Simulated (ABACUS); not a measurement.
**Y: 7 runs along one coordinate**

System: Y (Fm-3m, 1 atom in the cell).
Method: Kohn-Sham DFT of a periodic cell, PBE, PseudoDojo NC SR 0.4.1 PBE standard, no spin polarisation (ABACUS 3.10.1).

The 7 runs differ only in the geometry, by an even scaling of the cell at fixed fractional positions. The structure derives from a Materials Project entry.

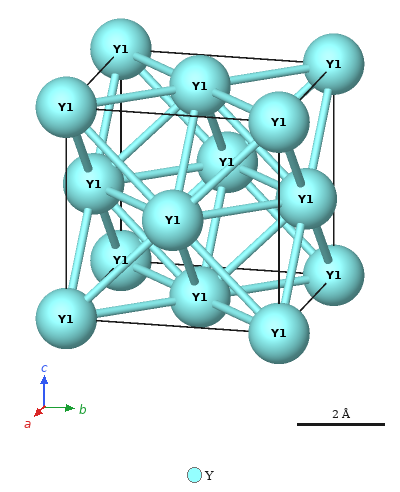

Figure 1. The structure of run 4 (ball-and-stick view of the cell 4 times as large as that of the calculation, set on its symmetry axes, seen slightly off an axis; atoms are numbered from 1 in the order of the input).

**The input of run 4**
```
INPUT_PARAMETERS
suffix              Y
calculation         scf
basis_type          pw
pseudo_dir          ./
symmetry            1
dft_functional      pbe
ecutwfc             73
pseudo_rcut         10
nspin               1
nbands              10
ks_solver           dav
smearing_method     fd
smearing_sigma      0.00367493
scf_thr             1e-08
scf_nmax            100
mixing_type         broyden
mixing_beta         0.7
cal_force           1
cal_stress          1
kpar                4
```

**File STRU of run 4**
```
ATOMIC_SPECIES
Y 88.9058 Y.upf

LATTICE_CONSTANT
1.8897261246

LATTICE_VECTORS
0.0000000000 2.5519910612 2.5519910612
2.5519910612 0.0000000000 2.5519910612
2.5519910612 2.5519910612 0.0000000000

ATOMIC_POSITIONS
Direct

Y
0.0
1
0.0000000000 0.0000000000 0.0000000000 1 1 1
```

**File KPT of run 4**
```
K_POINTS
0
Gamma
9 9 9 0 0 0
```

Command:
```bash
OMP_NUM_THREADS=1 mpirun -np 4 abacus > log
```

Lattice vectors (Å) and fractional positions of run 4:
```
   0.000000    2.551991    2.551991
   2.551991    0.000000    2.551991
   2.551991    2.551991    0.000000
Y   0.000000  0.000000  0.000000
```

Run 5 differs from it as follows:
```diff
-0.0000000000 2.5519910612 2.5519910612
-2.5519910612 0.0000000000 2.5519910612
-2.5519910612 2.5519910612 0.0000000000
+0.0000000000 2.5688921568 2.5688921568
+2.5688921568 0.0000000000 2.5688921568
+2.5688921568 2.5688921568 0.0000000000
```

**Results, with one run withheld**

```tsv
run	volume per atom (Å³)	free energy per atom, from the lowest run given (meV)	pressure (GPa)
1	31.246	6.65	1.68
2	31.911	1.53	0.78
3	32.576	0.00	−0.07
4	33.240	1.77	−0.81
5	33.905	?	?
6	34.570	14.18	−2.16
7	35.235	24.37	−2.76
```

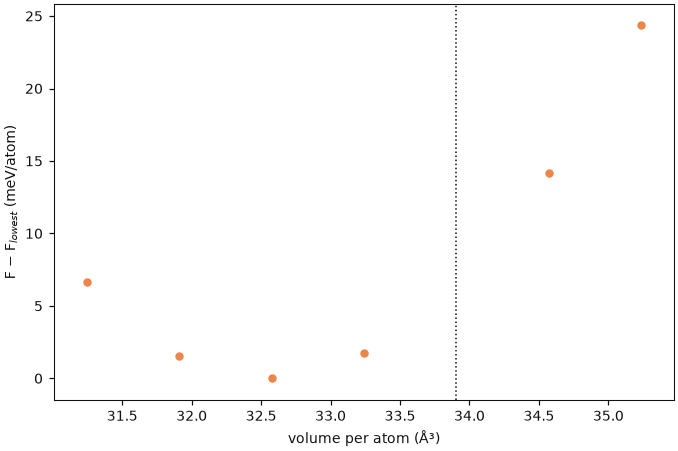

Figure 2. Free energy per atom of the runs given; the dotted line marks run 5.

Estimate the energy of run 5 from the others.

A cubic polynomial in V^(−2/3) (the Birch–Murnaghan form), fitted to the 6 runs given, misses them by under 0.01 meV per atom. With x = V^(−2/3) − 0.09704 Å⁻², it reads F = 1.0571 − 1994.1 x + 9.4215e+05 x² − 4.5334e+06 x³ (meV per atom). At run 5 it gives 6.57 meV per atom, and the run itself gives 6.57. The slope of the fit gives a pressure −dF/dV of −1.50 GPa there, and the run prints −1.51 GPa. The fit has its minimum at 32.543 Å³ per atom, where V d²F/dV² gives 39.1 GPa: the bulk modulus at this level, since symmetry fixes the shape and the positions.

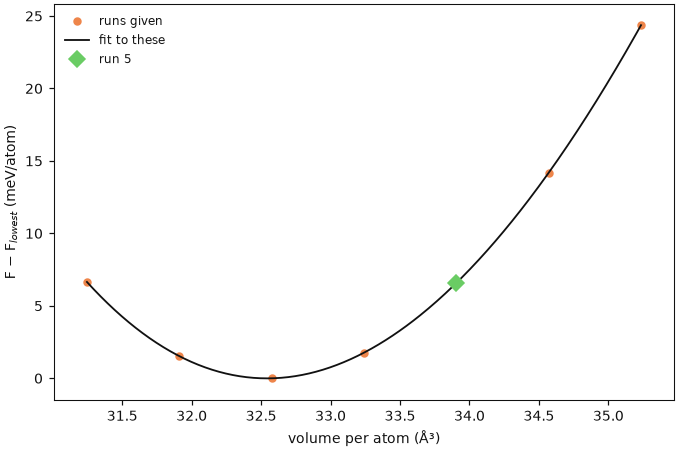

Figure 3. The fit and the withheld run.

**Some lines of the output (run 5)**
```
[...]
                          Volume (Bohr^3) = 228.804
                             Volume (A^3) = 33.9053
 E_Fermi        0.6876254451         9.3556241425
 E_Fermi        0.6805634215         9.2595403831
 E_Fermi        0.6796943241         9.2477157055
 E_Fermi        0.6794763744         9.2447503479
 E_Fermi        0.6795404606         9.2456222854
 E_KS(sigma->0) -81.5939337889       -1110.1424217637
 E_Fermi        0.6795463705         9.2457026935
 final etot is -1110.149384 eV
 EFERMI = 9.2457026935 eV
 TOTAL-PRESSURE: -15.143215 KBAR
 !FINAL_ETOT_IS -1110.1493840449668369 eV
```

Time and hardware: 7 timed runs behind this (PBE equation of state) needed 3.4 to 3.9 s of wall time each (median 3.7 s), on 4 MPI ranks of Intel Xeon Platinum 8488C (Sapphire Rapids). The hosts were shared with other jobs.
